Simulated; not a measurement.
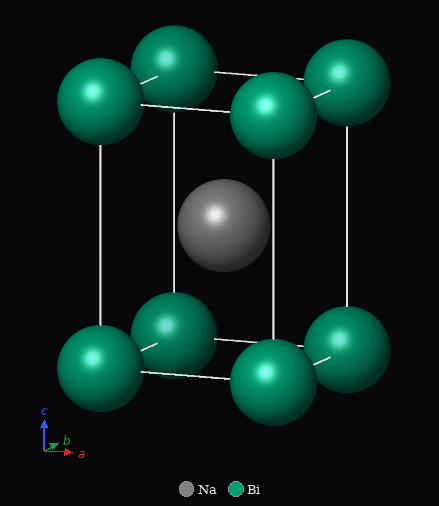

The figure gives a spheres-only picture of the atoms, viewed slightly off an axis. The frame is the simulation cell; atoms at its boundary are shown with their periodic copies.

Here is the input:
```yaml
crystal:
  lattice:
    - [3.4237629045, 0.0, 0.0]
    - [0.0, 3.4237629045, 0.0]
    - [0.0, 0.0, 4.9547023638]
  atoms:
    - { symbol: Na, position: [0.5, 0.5, 0.5] }
    - { symbol: Bi, position: [0.0, 0.0, 0.0] }
basis:
  ecutwfc: 420
kpoints:
  mp_grid: { grid: [12, 12, 10] }
  band_path:
    path:
      - [[0.0, 0.0, 0.0], [0.0, 0.5, 0.0], [0.5, 0.5, 0.0], [0.0, 0.0, 0.0], [0.0, 0.0, 0.5], [0.0, 0.5, 0.5], [0.5, 0.5, 0.5], [0.0, 0.0, 0.5]]
      - [[0.0, 0.5, 0.0], [0.0, 0.5, 0.5]]
      - [[0.5, 0.5, 0.0], [0.5, 0.5, 0.5]]
    npoints: 14
hamiltonian:
  xc: pbe
scf:
  occupations: { method: gaussian, width: 0.1 }
  n_extra_bands: 6
output:
  forces: true
  stress: true
  eigenvalues: true
  populations: true
  dos: { projected: true, de: 0.02, nscf_kmesh: { grid: [18, 18, 15] } }
  bader: true
  write_density: true
  write_potential: true
  elf: true
  volumetric_format: npy
```
Run as:
```sh
dft run input.yaml --threads 1 --pin off --max-ram 2560MiB --backend cpu --events-out ev --progress --plain --runs-dir out
```

All computed values are from DFT PBE, scalar-relativistic, plane waves, PAW. Settings: 420 eV cutoff, k-grid 12×12×10, Gaussian smearing of 0.1 eV, no spin polarisation.

Question: How are the electrons shared out in a Bader analysis?

Answer: Na +0.78 e; Bi -0.78 e.

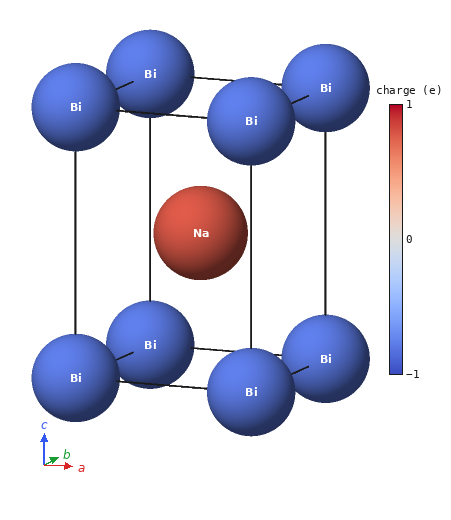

The atoms coloured by those charges.

It goes back to a structure listed in the Materials Project. Earlier steps of the study may have refined or changed the cell and positions. It was run through an electronic-structure code as a DFT input.

A run of the PBE single point behind this (2 atoms in its input) took 37 s of wall time on one thread (processor not recorded). The program was a development build.
